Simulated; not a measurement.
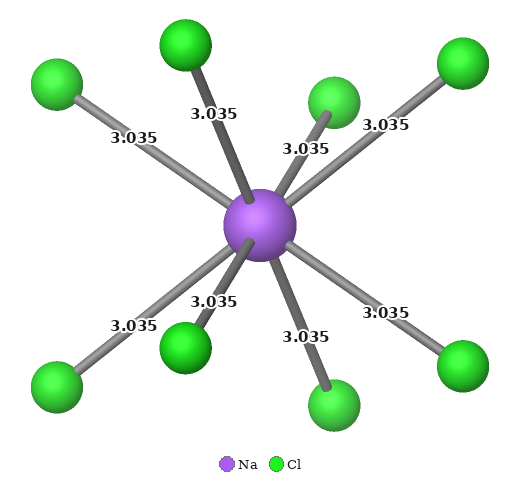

The surroundings of site Na1 (at 0.000, 0.000, 0.000) in NaCl (Pm-3m), with bond lengths in Å.

Source of the atomic positions: the input geometry of an electronic-structure calculation (not necessarily at equilibrium).

```
Na Cl
1.0
     3.50500    0.00000    0.00000
     0.00000    3.50500    0.00000
     0.00000    0.00000    3.50500
Na Cl
1 1
Direct
  0.00000 0.00000 0.00000
  0.50000 0.50000 0.50000
```

Bond valence s = exp((R0 − d)/b), R0 fitted to published crystal structures with b = 0.37 Å; R0 in Å: Na+–Cl 2.166.

Question: Calculate the bond-valence sum of Na1 from the bonds drawn.

Answer: 8 × 0.095 = 0.76 v.u., against a formal valence of 1: underbonded (bonds long for this ion) by 0.24.

Question: And over the whole structure?

Answer:
```
site              x, y, z  formal valence  bond-valence sum  difference
 Na1  0.000, 0.000, 0.000              +1              0.76       -0.24
 Cl1  0.500, 0.500, 0.500              −1              0.76       -0.24
```

These sums include all anions within 5 Å. The global instability index (root mean square of the differences over all atoms) is 0.24 v.u.: above 0.2, which by the usual rule of thumb marks a strained structure, or a parameter that doesn't suit the bond. The cell was not relaxed for this table, and a volume that is off by a few per cent shifts all sums together.

Time and hardware: the PBE single point behind this (2 atoms in its input) took 0.37 s (wall time) on 2 threads of AMD EPYC 9R45 (Zen 5), with a peak memory of 0.34 GiB. Command: `dft run input.yaml --threads 2 --pin off --max-ram 5120MiB --backend cpu --events-out ev --progress --plain --runs-dir out`. The host was shared, so the time is rough. The program was a development build.
